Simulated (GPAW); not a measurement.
System: zincblende AlAs, space group F-43m, 2 atoms in the primitive cell.

```
As Al
1.0
     0.00000    2.83040    2.83040
     2.83040    0.00000    2.83040
     2.83040    2.83040    0.00000
As Al
1 1
Direct
  0.75000 0.75000 0.75000
  0.00000 0.00000 0.00000
```

GPAW 26.7.0; LDA, the program's PAW data sets (release 1.2.1) made for this functional, spin-orbit coupling, no magnetisation, 4×4×4 k mesh, 600 eV cutoff.

What does the calculation give for the electronic structure? The path is Γ–X–W–K–Γ–L–U–W–L–K|U–X.

The material is gapped. The gap along this path is 1.20 eV and indirect, from the valence-band top at Γ to the conduction-band bottom at X; the smallest direct gap is 1.75 eV, at Γ. The valence-band top at Γ is fourfold; a twofold level follows 0.32 eV lower. The top valence band spans 3.0 eV and the lowest conduction band 2.9 eV. The direct gaps are 1.75 eV at Γ, 3.92 eV at K and 2.73 eV at L.

The k mesh is coarse (spacing up to 0.48 Å⁻¹), so the values aren't converged. This program's spin-orbit splittings come out too wide for heavy elements. LDA, GGA and most meta-GGA functionals understate gaps.

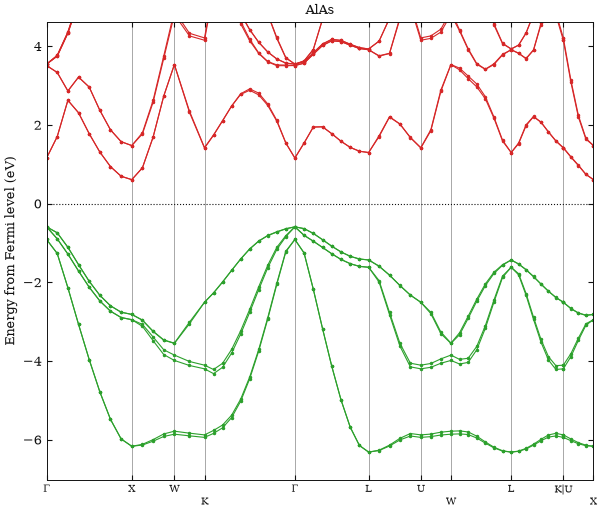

Band structure. Energies are counted from the Fermi level. The path has few k points, so lines between them are rough.

Run time: the LDA band structure with spin-orbit coupling behind this (2 atoms in its input) took 6.1 min of wall time on one thread of Intel Xeon Platinum 8488C (Sapphire Rapids). The host was shared with other jobs.
